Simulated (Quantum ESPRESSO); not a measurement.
## Ni: 7 runs along one coordinate

System: Ni (Fm-3m, 1 atom in the cell).
Method: Kohn-Sham DFT of a periodic cell, PBEsol, GBRV 1.5 PBEsol, spin-polarised (Quantum ESPRESSO 7.5).

The 7 runs differ only in the geometry, by an even scaling of the cell at fixed fractional positions. The structure derives from a Materials Project entry.

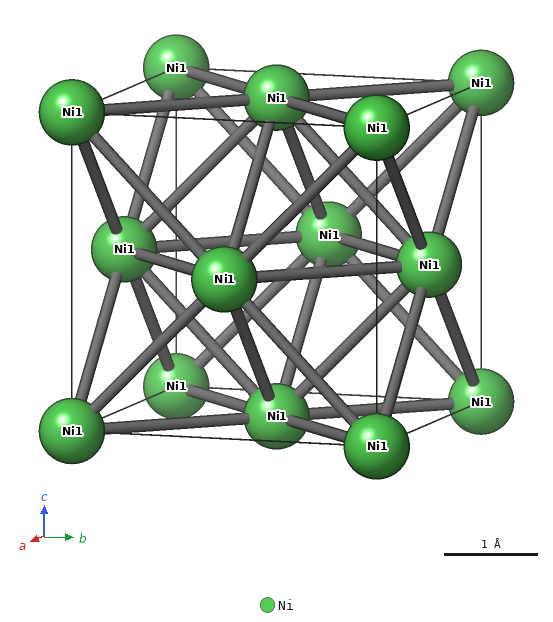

Figure 1. The structure of run 4 (ball-and-stick view of the cell 4 times as large as that of the calculation, set on its symmetry axes, seen slightly off an axis; atoms are numbered from 1 in the order of the input). An atom can appear more than once, as a periodic image.

### Input of run 4
```
&CONTROL
  calculation = 'scf'
  prefix = 'pwscf'
  outdir = './tmp'
  pseudo_dir = './pseudo'
  tprnfor = .true.
  tstress = .true.
  disk_io = 'low'
/
&SYSTEM
  ibrav = 0
  nat = 1
  ntyp = 1
  ecutwfc = 45
  ecutrho = 360
  nbnd = 18
  occupations = 'smearing'
  smearing = 'fd'
  degauss = 0.00367493
  nspin = 2
  starting_magnetization(1) = 0.0556
/
&ELECTRONS
  conv_thr = 2d-10
  electron_maxstep = 120
  mixing_beta = 0.3
/
ATOMIC_SPECIES
Ni    58.6934 ni_pbesol_v1.4.uspp.F.UPF
CELL_PARAMETERS angstrom
   0.0000000000    1.7375729330    1.7375729330
   1.7375729330    0.0000000000    1.7375729330
   1.7375729330    1.7375729330    0.0000000000
ATOMIC_POSITIONS crystal
Ni     0.0000000000    0.0000000000    0.0000000000
K_POINTS automatic
13 13 13 0 0 0
```

### File pp_density.in of run 4
```
&INPUTPP
  prefix = 'pwscf'
  outdir = './tmp'
  filplot = 'density.dat'
  plot_num = 0
/
&PLOT
  nfile = 1
  filepp(1) = 'density.dat'
  iflag = 3
  output_format = 6
  fileout = 'density.cube'
/
```

### File pp_potential.in of run 4
```
&INPUTPP
  prefix = 'pwscf'
  outdir = './tmp'
  filplot = 'potential.dat'
  plot_num = 11
/
&PLOT
  nfile = 1
  filepp(1) = 'potential.dat'
  iflag = 3
  output_format = 6
  fileout = 'potential.cube'
/
```

### File pp_spin.in of run 4
```
&INPUTPP
  prefix = 'pwscf'
  outdir = './tmp'
  filplot = 'spin.dat'
  plot_num = 6
/
&PLOT
  nfile = 1
  filepp(1) = 'spin.dat'
  iflag = 3
  output_format = 6
  fileout = 'spin.cube'
/
```

Command:
```bash
OMP_NUM_THREADS=1 mpirun -n 2 pw.x -nk 2 -in pw.in > pw.out
OMP_NUM_THREADS=1 mpirun -n 1 pp.x -in pp_density.in > pp_density.out
OMP_NUM_THREADS=1 mpirun -n 1 pp.x -in pp_potential.in > pp_potential.out
OMP_NUM_THREADS=1 mpirun -n 1 pp.x -in pp_spin.in > pp_spin.out
```

Lattice vectors (Å) and fractional positions of run 4:
```
   0.000000    1.737573    1.737573
   1.737573    0.000000    1.737573
   1.737573    1.737573    0.000000
Ni  0.000000  0.000000  0.000000
```

Run 2 has the same physical settings and fractional positions; its lattice vectors (Å) are:
```
   0.000000    1.714089    1.714089
   1.714089    0.000000    1.714089
   1.714089    1.714089    0.000000
```

### Results, with one run withheld

| run | volume per atom (Å³) | free energy per atom, from the lowest run given (meV) | pressure (GPa) |
| --- | --- | --- | --- |
| 1 | 9.862 | 20.35 | 13.24 |
| 2 | 10.072 | ? | ? |
| 3 | 10.282 | 0.01 | 2.01 |
| 4 | 10.492 | 0.00 | −2.64 |
| 5 | 10.702 | 5.79 | −6.82 |
| 6 | 10.912 | 16.70 | −10.46 |
| 7 | 11.122 | 32.15 | −13.73 |

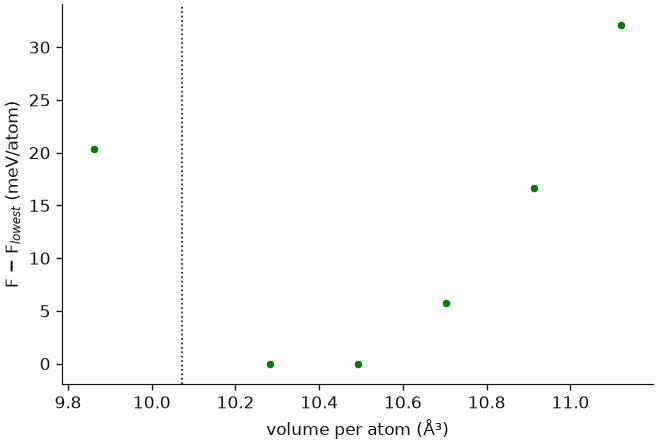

Figure 2. Free energy per atom of the runs given; the dotted line marks run 2.

What should run 2 give?

A cubic polynomial in V^(−2/3) (the Birch–Murnaghan form), fitted to the 6 runs given, misses them by at most 0.01 meV per atom. With x = V^(−2/3) − 0.20791 Å⁻², it reads F = 1.022 − 1642.5 x + 3.7679e+05 x² + 8.2144e+05 x³ (meV per atom). At run 2 it gives 6.51 meV per atom, and the run itself gives 6.52. The slope of the fit gives a pressure −dF/dV of 7.65 GPa there, and the run prints 7.29 GPa. The two needn't agree exactly: the fit is approximate, and the printed stress is taken on a finite basis. The fit has its minimum at 10.386 Å³ per atom, where V d²F/dV² gives 231 GPa: the bulk modulus at this level, since symmetry fixes the shape and the positions.

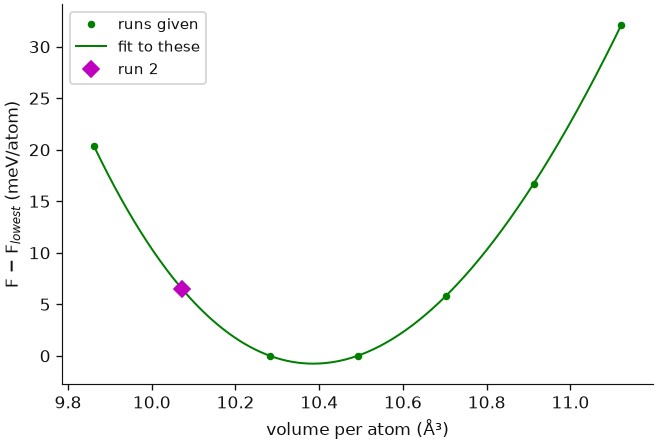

Figure 3. The fit and the withheld run.

### Some lines of the output (run 2)
```
[...]
     total energy              =    -343.07950701 Ry
     total energy              =    -343.08542190 Ry
     total energy              =    -343.08810974 Ry
     total energy              =    -343.08804250 Ry
     total energy              =    -343.08807354 Ry
     total energy              =    -343.08807391 Ry
     total energy              =    -343.08807402 Ry
     total energy              =    -343.08807404 Ry
     total energy              =    -343.08807405 Ry
     the Fermi energy is    19.5174 ev
!    total energy              =    -343.08807405 Ry
     The total energy is F=E-TS. E is the sum of the following terms:
     Computing stress (Cartesian axis) and pressure
          total   stress  (Ry/bohr**3)                   (kbar)     P=       72.94
```

Timing: 7 timed runs behind this (PBEsol single point) took 7 to 17 s of wall time each (median 8.2 s), on 2 MPI ranks of Arm Neoverse V1 or Intel Xeon Platinum 8488C (Sapphire Rapids). The hosts were shared with other jobs.
